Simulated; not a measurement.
**Single-point calculation of Al$_{9}$As$_{10}$ (part 2 of 2)**

Continued. System: Al$_{9}$As$_{10}$ (slab, 19 atoms in the cell). Method: DFT PBEsol, scalar-relativistic, plane waves, PAW, no spin polarisation; cutoff 420 eV, 5×4×1 k-mesh, Gaussian smearing of 0.05 eV. The structure derives from an entry of the Crystallography Open Database. It belongs to a series of runs on one base structure; here: (2 1 0) slab cut from the bulk.

Geometry of the input (Å; fractional positions):
```
5.6746  0.0000  0.0000
-2.8373  6.3444  0.0000
0.0000  0.0000  26.4199
As 0.1000  0.7000  0.2839
Al 0.7000  0.4000  0.3079
As 0.8000  0.1000  0.3319
Al 0.4000  0.8000  0.3559
As 0.5000  0.5000  0.3799
Al 0.1000  0.2000  0.4039
As 0.2000  0.9000  0.4280
Al 0.8000  0.6000  0.4520
As 0.9000  0.3000  0.4760
Al 0.5000  0.0000  0.5000
As 0.6000  0.7000  0.5240
Al 0.2000  0.4000  0.5480
As 0.3000  0.1000  0.5720
Al 0.9000  0.8000  0.5961
As 0.0000  0.5000  0.6201
Al 0.6000  0.2000  0.6441
As 0.7000  0.9000  0.6681
Al 0.3000  0.6000  0.6921
As 0.4000  0.3000  0.7161
```

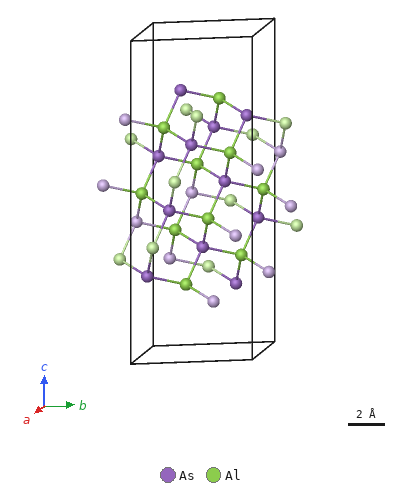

Figure 1. The structure (ball-and-stick view of the cell of the calculation, with the vacuum cut short, seen slightly off an axis; neighbours outside the cell are drawn fainter). An atom can appear more than once, as a periodic image.

What the program printed, continued:
```
SCF iter   1: F=—  HF=-52851.812101 eV  |F-HF|=—  |Δ(HF+E_count)|=         —  Δρ=2.06e-3  dr2=7.66e-2  ethr=1.77e-3  p=0.000 e·Å  D=7.10e-14 V/Å  ΔV_dip=-0.00 eV  dr2_dipole=8.50e-4  V_vac-E_F(+/−)=5.15/5.15 eV  ⟨swp⟩=7.0  Hψ=4907  notcnv=0  defer=19
efield: sawtooth ramp at fractional position 0.9800 (placed from the atoms, in the widest stretch of the axis that holds none; the zero of the levels goes with the place), width 0.0400; the density the first Hamiltonian is built on has a dipole p = 0.000 e·Å; the dipole correction subtracts the counter field D = 7.10e-14 V/Å, which shifts the + side's vacuum level by -0.00 eV against the − side's; the planar-averaged density in the ramp window peaks in size at 6.8e-6 e/Å³
preconditioner: auto → LDOS  [metal: Δε(μ)=0.006 eV  Ē_g=7.749 eV  σ=0.050 eV  W_gap=0.07  n_scr=144 (ndim 8)  ℏωp=10.6 eV  f_vac=0.485  D(μ)=14.45/eV (n_scr^D=70)  β→1.0]
SCF iter   2: F=—  HF=-52851.801892 eV  |F-HF|=—  |Δ(HF+E_count)|=   1.02e-2  Δρ=8.78e-4  dr2=1.11e-2  ethr=4.33e-5  p=-0.000 e·Å  D=-6.28e-5 V/Å  ΔV_dip=0.00 eV  dr2_dipole=2.00e-5  V_vac-E_F(+/−)=5.05/5.05 eV  ⟨swp⟩=3.0  Hψ=2850  notcnv=0  defer=133
SCF iter   3: F=—  HF=-52851.801727 eV  |F-HF|=—  |Δ(HF+E_count)|=   1.66e-4  Δρ=3.55e-4  dr2=2.77e-3  ethr=6.26e-6  p=-0.000 e·Å  D=-5.43e-5 V/Å  ΔV_dip=0.00 eV  dr2_dipole=8.25e-6  V_vac-E_F(+/−)=5.06/5.06 eV  ⟨swp⟩=2.0  Hψ=2067  notcnv=0  defer=133
SCF iter   4: F=—  HF=-52851.801332 eV  |F-HF|=—  |Δ(HF+E_count)|=   3.95e-4  Δρ=1.66e-4  dr2=7.58e-4  ethr=1.56e-6  p=-0.000 e·Å  D=-4.43e-5 V/Å  ΔV_dip=0.00 eV  dr2_dipole=5.30e-7  V_vac-E_F(+/−)=5.05/5.05 eV  ⟨swp⟩=2.0  Hψ=1921  notcnv=0  defer=133
SCF iter   5: F=—  HF=-52851.801276 eV  |F-HF|=—  |Δ(HF+E_count)|=   5.64e-5  Δρ=8.66e-5  dr2=2.04e-4  ethr=4.28e-7  p=-0.000 e·Å  D=-3.44e-5 V/Å  ΔV_dip=0.00 eV  dr2_dipole=3.30e-7  V_vac-E_F(+/−)=5.05/5.04 eV  ⟨swp⟩=2.1  Hψ=1281  notcnv=0  defer=133
SCF iter   6: F=—  HF=-52851.801262 eV  |F-HF|=—  |Δ(HF+E_count)|=   1.37e-5  Δρ=4.27e-5  dr2=4.60e-5  ethr=1.15e-7  p=-0.000 e·Å  D=-3.02e-5 V/Å  ΔV_dip=0.00 eV  dr2_dipole=2.00e-10  V_vac-E_F(+/−)=5.04/5.04 eV  ⟨swp⟩=2.9  Hψ=1887  notcnv=0  defer=133
SCF iter   7: F=—  HF=-52851.801232 eV  |F-HF|=—  |Δ(HF+E_count)|=   3.03e-5  Δρ=1.98e-5  dr2=1.66e-5  ethr=2.60e-8  p=-0.000 e·Å  D=-2.71e-5 V/Å  ΔV_dip=0.00 eV  dr2_dipole=4.79e-8  V_vac-E_F(+/−)=5.04/5.04 eV  ⟨swp⟩=2.0  Hψ=1298  notcnv=0  defer=133
SCF iter   8: F=—  HF=-52851.801231 eV  |F-HF|=—  |Δ(HF+E_count)|=   1.08e-6  Δρ=8.54e-6  dr2=3.60e-6  ethr=9.36e-9  p=-0.000 e·Å  D=-2.69e-5 V/Å  ΔV_dip=0.00 eV  dr2_dipole=1.58e-8  V_vac-E_F(+/−)=5.04/5.04 eV  ⟨swp⟩=2.1  Hψ=1312  notcnv=0  defer=133
SCF iter   9: F=—  HF=-52851.801231 eV  |F-HF|=—  |Δ(HF+E_count)|=   1.17e-7  Δρ=3.62e-6  dr2=5.91e-7  ethr=2.03e-9  p=-0.000 e·Å  D=-2.73e-5 V/Å  ΔV_dip=0.00 eV  dr2_dipole=7.57e-10  V_vac-E_F(+/−)=5.04/5.04 eV  ⟨swp⟩=2.0  Hψ=1279  notcnv=0  defer=133
SCF iter  10: F=—  HF=-52851.801231 eV  |F-HF|=—  |Δ(HF+E_count)|=   3.62e-8  Δρ=1.86e-6  dr2=1.66e-7  ethr=3.34e-10  p=-0.000 e·Å  D=-2.75e-5 V/Å  ΔV_dip=0.00 eV  dr2_dipole=2.29e-11  V_vac-E_F(+/−)=5.04/5.04 eV  ⟨swp⟩=2.0  Hψ=1406  notcnv=0  defer=133
SCF iter  11: F=-52851.801231 eV  HF=-52851.801231 eV  |F-HF|=2.80e-9  |Δ(HF+E_count)|=   9.90e-9  Δρ=8.48e-7  dr2=2.11e-8  ethr=5.65e-11  p=-0.000 e·Å  D=-2.76e-5 V/Å  ΔV_dip=0.00 eV  dr2_dipole=2.23e-10  V_vac-E_F(+/−)=5.04/5.04 eV  ⟨swp⟩=23.2  Hψ=8773  notcnv=0
SCF 1 converged in 11 iterations: F = -52851.801231 eV  dr2 = 2.11e-8
  greatest PAW one-centre occupation: 0.999 electrons in one spin orbital (limit 2), on the As atom at site 18 (counted from 0), in its partial waves of l = 2
WARN: The output density's exchange-correlation potential varies sharply where the density is thin. Do not read a vacuum level from v_tot or v_xc, or from such a field of the output density. On a cell that repeats whose density bears no net charge and no dipole along the vacuum's axis use v_es (v_loc + v_h of the components); under efield.dipole_correction with no amplitude use v_es + v_field, which holds any external_charges[].barrier, or the levels of the report's work_function block, which leave it out; under a non-zero efield.amplitude the vacuum is tilted and has no level; on a cell that repeats and bears such a dipole with no correction it is tilted too, and efield.dipole_correction with no amplitude gives each side of its ramp a level where efield: is served; in a cell that repeats whose density bears a net charge (total_charge, or a fill off its count) it is curved and has none; of a slab under crystal.periodic whose density bears no net charge use v_es, which has a level on each side, short of where the two are joined; of another it falls or rises all the way out and has none; of a slab beside external_charges read slab_vacuum_level instead, which it has where they leave it neutral. The grid or the basis barely resolves most such structure, and the values can differ between equally converged runs; as a rule a tighter scf.convergence.dr2_threshold does not remove it. Where the density itself ripples (under the LDA too) a higher basis.ecutwfc lessens it. The files hold the spikes' plane waves up to the density's cutoff. Files: v_tot_of_output_density and the like, and their columns of v_z.tsv (output.write_potential); v_xc_of_output_density and the like, and their columns of v_comp_z.tsv (output.write_potential_components). Measured: with its Gaussian average of σ = 0.25 Å subtracted twice, the exchange-correlation potential is over 0.1 eV at 47 of the grid points where the equally averaged density (valence and model cores) is under 1e-3 e/Å³, and 0.146 eV at the most among them, at an averaged density of 8.6e-4 e/Å³. The input density's (outcome.potential() and, of a run that writes arrays, v_tot and v_xc) is over 0.1 eV, so measured, at 49 points of its own thin density, 0.146 eV at the most. See output.write_potential in the manual, Limitations
SCF converged after 11 iterations
Free energy (F): -52851.801231 eV
Harris-Foulkes:  -52851.801231 eV  (|F-HF|=2.80e-9)
Internal energy: -52851.782850 eV  (E = F + TS)
E sigma→0 (E₀):  -52851.792040 eV
Entropy (-TS):   -0.018381 eV (-0.967 meV/atom)
Fermi energy:    0.309091 eV
Dipole field:    D = -0.000018 V/Å  (p = -0.000096 e·Å, saw-weighted, corrected)
Work function:   Φ+ = 5.0425 eV   Φ− = 5.0420 eV
Levels:          The Fermi level and band energies are counted from a zero that moves with the ramp; work functions are not
--- Per-component energies (eV) ---
  E_band       = -3792.583557
  E_kinetic    = 1227.589170
  E_local      = -117936.265558  (includes V_loc(G=0)·N_el)
  E_nonlocal   = -6588.324570
  E_hartree    = 59134.664520
  E_xc         = -1130.463156
  E_vxc        = -1040.567139  (∫ρ·V_xc dr)
  E_paw        = -22023.947191  (= ΣΔE_a)
  E_vpaw       = 2275.638258  (= ΣTr[D̂ρ^β])
  E_aug_tail   = 0.000054  (compensation charges beyond the density's cutoff)
  E_efield     = 0.000000  (sawtooth field / dipole correction)
  E_vefield    = 0.000000  (∫n·V_field dr)
  E_ewald      = 34455.127344
  E_core_change = 9.836538  (= ΣΔE_core)
  E_smearing   = -0.018381  (= −TS)
  E_closure    = 0.000000  (closes the sum)
  Σ components = -52851.801231   (vs F -52851.801231, Δ=0.00e0)
--- Forces (eV/Å), atoms counted from 1 ---
  atom   1  As    -0.58388218     0.08448116    -0.36782905
  atom   2  Al     1.17883504     0.63129246     1.08636810
  atom   3  As     0.09471729    -0.53118015    -0.55449561
  atom   4  Al    -0.27583762    -0.04377831    -0.10356773
  atom   5  As    -0.29878073    -0.24464972    -0.23054080
  atom   6  Al    -0.13664715     0.06512719    -0.07437099
  atom   7  As    -0.09887106    -0.02009613     0.13405661
  atom   8  Al     0.22356079     0.05755502     0.02234137
  atom   9  As    -0.06372837     0.04307186     0.12724443
  atom  10  Al    -0.07608315    -0.00346681     0.00224545
  atom  11  As    -0.06568990    -0.03745990    -0.12887322
  atom  12  Al     0.22412071    -0.05661178    -0.01911190
  atom  13  As    -0.09957127     0.02039603    -0.13516295
  atom  14  Al    -0.13686665    -0.06758285     0.07584776
  atom  15  As    -0.30233938     0.24738885     0.23264228
  atom  16  Al    -0.27236217     0.04454545     0.10484354
  atom  17  As     0.09565158     0.52930763     0.55086372
  atom  18  Al     1.18338286    -0.63166524    -1.09103915
  atom  19  As    -0.58958856    -0.08667464     0.36853609
  max |Σ_I F_I| component: 2.01e-5 eV/Å
--- Stress (GPa, compression-positive) ---
       -0.905264       0.001936      -0.000989
        0.001936      -0.897451      -0.208244
       -0.000989      -0.208256      -0.003570
  P = ⅓ Tr σ = -0.6021 GPa (-6.021 kbar)
--- Band table (eV; the first three rows and the last of 11) ---
  k-point 0: bands = ["-34.6508", "-34.6461", "-34.6441", "-34.6394", "-34.6331", "-34.6285", "-34.6169", "-34.6122", "-34.6097", "-34.6050", "-34.5367", "-34.5340", "-34.5337", "-34.5309", "-34.5274", "-34.5243", "-34.5222", "-34.5193", "-34.5181", "-34.5149", "-34.4858", "-34.4853", "-34.4851", "-34.4844", "-34.4792", "-34.4784", "-34.4726", "-34.4721", "-34.4719", "-34.4715", "-34.4707", "-34.4671", "-34.4480", "-34.4444", "-34.4112", "-34.4076", "-34.4025", "-34.3990", "-34.3919", "-34.3882", "-34.3809", "-34.3776", "-34.3748", "-34.3712", "-34.3698", "-34.3663", "-34.2913", "-34.2882", "-34.2737", "-34.2706", "-11.7502", "-11.2684", "-10.6341", "-10.1238", "-10.0881", "-10.0544", "-9.8404", "-9.7845", "-9.2912", "-9.2861", "-5.2774", "-5.0732", "-5.0219", "-4.9391", "-4.8676", "-4.6018", "-3.7350", "-3.3735", "-3.3695", "-2.9472", "-2.9135", "-2.7168", "-2.6778", "-2.4184", "-2.2969", "-2.2550", "-2.0764", "-1.9759", "-1.8238", "-1.7652", "-1.1468", "-1.0550", "-0.9771", "-0.4714", "-0.4525", "-0.4392", "-0.2001", "-0.0186", "0.4200", "0.4302", "0.9246", "1.3441", "2.0933", "2.9154", "3.0657", "3.2829", "3.4370", "3.5419", "3.6949", "3.7006", "4.0096", "4.1335", "4.2802", "4.4803", "4.5319", "4.6477", "4.7464", "4.8531"]
  k-point 1: bands = ["-34.6508", "-34.6461", "-34.6441", "-34.6394", "-34.6331", "-34.6285", "-34.6169", "-34.6122", "-34.6097", "-34.6050", "-34.5367", "-34.5339", "-34.5337", "-34.5309", "-34.5274", "-34.5243", "-34.5222", "-34.5193", "-34.5182", "-34.5149", "-34.4858", "-34.4853", "-34.4851", "-34.4844", "-34.4792", "-34.4784", "-34.4726", "-34.4721", "-34.4719", "-34.4715", "-34.4707", "-34.4671", "-34.4480", "-34.4444", "-34.4112", "-34.4076", "-34.4025", "-34.3990", "-34.3919", "-34.3882", "-34.3809", "-34.3776", "-34.3748", "-34.3712", "-34.3698", "-34.3663", "-34.2913", "-34.2882", "-34.2737", "-34.2706", "-11.5936", "-11.1294", "-10.6013", "-10.4759", "-10.2466", "-10.0237", "-9.8365", "-9.7994", "-9.3670", "-9.3460", "-5.2292", "-5.0756", "-4.9918", "-4.8371", "-4.5333", "-4.4369", "-3.9208", "-3.1597", "-3.0225", "-2.9025", "-2.7646", "-2.6939", "-2.4653", "-2.4039", "-2.3450", "-2.2015", "-2.1106", "-1.8705", "-1.7123", "-1.6084", "-1.5085", "-1.2734", "-0.9531", "-0.7672", "-0.4953", "-0.4073", "-0.3070", "-0.1941", "0.2310", "0.3828", "1.2018", "1.4124", "2.2729", "2.2981", "2.6767", "3.0070", "3.0800", "3.2224", "3.3692", "3.5354", "3.7138", "3.7693", "3.9072", "4.0625", "4.1177", "4.3208", "4.4275", "4.7516"]
  k-point 2: bands = ["-34.6508", "-34.6461", "-34.6441", "-34.6394", "-34.6331", "-34.6285", "-34.6169", "-34.6122", "-34.6097", "-34.6050", "-34.5367", "-34.5339", "-34.5337", "-34.5309", "-34.5274", "-34.5243", "-34.5222", "-34.5193", "-34.5182", "-34.5149", "-34.4858", "-34.4853", "-34.4851", "-34.4844", "-34.4792", "-34.4784", "-34.4726", "-34.4721", "-34.4719", "-34.4715", "-34.4707", "-34.4671", "-34.4480", "-34.4444", "-34.4112", "-34.4076", "-34.4025", "-34.3990", "-34.3919", "-34.3882", "-34.3809", "-34.3776", "-34.3748", "-34.3712", "-34.3698", "-34.3663", "-34.2913", "-34.2882", "-34.2737", "-34.2706", "-11.2015", "-11.1059", "-10.8404", "-10.6116", "-10.3426", "-10.1028", "-9.8662", "-9.7805", "-9.4362", "-9.4107", "-5.3311", "-5.0876", "-5.0210", "-4.6178", "-4.3196", "-3.9075", "-3.5211", "-3.2284", "-3.0906", "-3.0873", "-3.0776", "-2.3339", "-2.1644", "-2.1629", "-2.1386", "-2.0950", "-1.9514", "-1.8366", "-1.8033", "-1.6603", "-1.5664", "-1.4020", "-1.2051", "-1.1025", "-0.5452", "-0.4507", "-0.4327", "-0.2994", "0.2378", "0.3450", "1.2111", "1.3333", "1.8027", "1.9157", "2.4835", "2.8416", "2.9239", "2.9599", "3.0273", "3.2742", "3.4517", "3.9178", "3.9565", "3.9708", "3.9794", "4.3238", "4.3470", "4.5660"]
  k-point 10: bands = ["-34.6508", "-34.6461", "-34.6441", "-34.6394", "-34.6331", "-34.6285", "-34.6169", "-34.6122", "-34.6097", "-34.6050", "-34.5367", "-34.5340", "-34.5336", "-34.5309", "-34.5274", "-34.5243", "-34.5222", "-34.5193", "-34.5182", "-34.5149", "-34.4858", "-34.4853", "-34.4851", "-34.4844", "-34.4792", "-34.4784", "-34.4726", "-34.4721", "-34.4719", "-34.4715", "-34.4707", "-34.4671", "-34.4480", "-34.4444", "-34.4112", "-34.4076", "-34.4025", "-34.3990", "-34.3919", "-34.3882", "-34.3809", "-34.3776", "-34.3748", "-34.3712", "-34.3698", "-34.3663", "-34.2913", "-34.2882", "-34.2737", "-34.2706", "-11.2662", "-10.8838", "-10.5195", "-10.4788", "-10.4058", "-10.1735", "-10.0229", "-9.9436", "-9.4052", "-9.3726", "-5.2810", "-5.1364", "-5.1088", "-5.0179", "-4.9026", "-4.7078", "-4.5121", "-3.7873", "-3.1756", "-3.0284", "-2.8219", "-2.7073", "-2.5252", "-2.1311", "-2.0210", "-1.8853", "-1.7428", "-1.5551", "-1.3246", "-1.2639", "-1.1878", "-1.1576", "-0.9815", "-0.8620", "-0.4138", "-0.3480", "-0.2334", "-0.1918", "0.3380", "0.3824", "1.2325", "1.2797", "2.9699", "3.0773", "3.1964", "3.2706", "3.4593", "3.5755", "3.5981", "3.9202", "4.0195", "4.4115", "4.4792", "4.5851", "4.6629", "4.8511", "4.9452", "5.0590"]
```

Summary:

```csv
quantity,value
outcome,converged
electrons treated,177
free energy,−52851.8012 eV
"work function, top face",5.04 eV
"work function, bottom face",5.04 eV
Fermi energy,0.309 eV
gap on the k-point mesh,none (metallic)
work function (upper face),5.04 eV
largest force (length of the vector),1.729 eV/Å
hardware,"2 threads of AMD EPYC (Zen 5), 32 GiB of memory available, shared host"
wall time,27 s (CPU time 53 s)
peak memory,1.9 GiB
```

The program warns: the exchange-correlation potential is rough where the density is thin.
